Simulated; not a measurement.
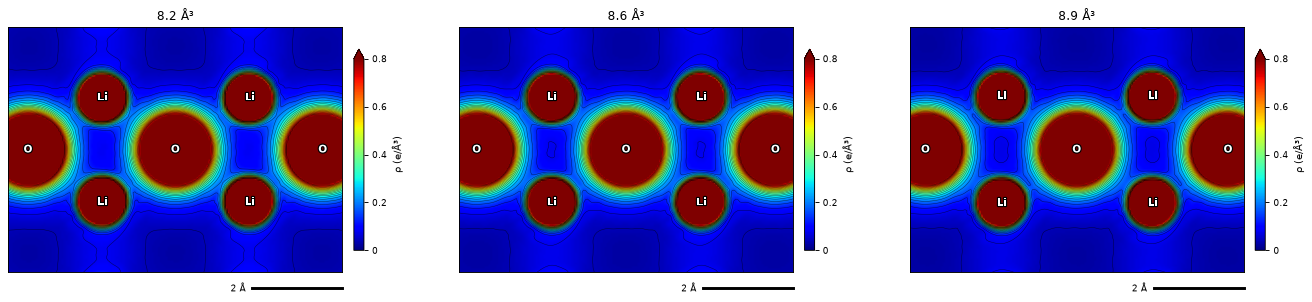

Li2O. The valence pseudo-density of cells scaled evenly to different volumes (given per atom above each panel), on the (11̄0) plane of each (indices in the axes of the cell below), at one length scale and on one colour scale.

A structure from a database of computed crystals, not necessarily the ambient phase.

Computed with an electronic-structure code, Kohn-Sham DFT of a periodic cell, LDA, built-in PAW.

The largest cell:

```
CELL_PARAMETERS angstrom
0.00000 2.37249 2.37249
2.37249 0.00000 2.37249
2.37249 2.37249 0.00000
ATOMIC_POSITIONS crystal
O 0.00000 0.00000 0.00000
Li 0.25000 0.25000 0.25000
Li 0.75000 0.75000 0.75000
```

| volume (Å³/atom) | Li–O contact in the plane (Å) | ρ at its midpoint (e/Å³) | pressure (GPa) | gap on the mesh (eV) | 
| --- | --- | --- | --- | --- |
| 8.23 | 2.002 | 0.363 | −6.7 | 4.81 | 
| 8.40 | 2.015 | ? | ? | ? | 
| 8.57 | 2.028 | 0.343 | −9.2 | 4.74 | 
| 8.90 | 2.055 | 0.326 | −11.1 | 4.66 | 

**What values belong in the row with question marks?**

Over the known rows ln ρ falls by 2.03 per Å of Li–O distance (a least-squares line), which gives 0.353 e/Å³ at 2.015 Å; the calculation gives 0.354 e/Å³. For the pressure, a straight line in volume between the neighbouring rows gives −7.9 GPa; the calculation gives −8.0. For the gap on the mesh, a straight line in volume between the neighbouring rows gives 4.78 eV; the calculation gives 4.77.

Wall-clock times with 3 atoms in the input: LDA single point (3 runs), 0.73 to 0.74 s each; LDA band structure, 1.6 s. They ran on 2 threads of Arm Neoverse V1. Launch command: `dft run input.yaml --threads 2 --pin off --max-ram 5632MiB --backend cpu --events-out ev --progress --plain --runs-dir out`. This isn't a like-for-like benchmark. The hosts were shared, and the program was a development build.
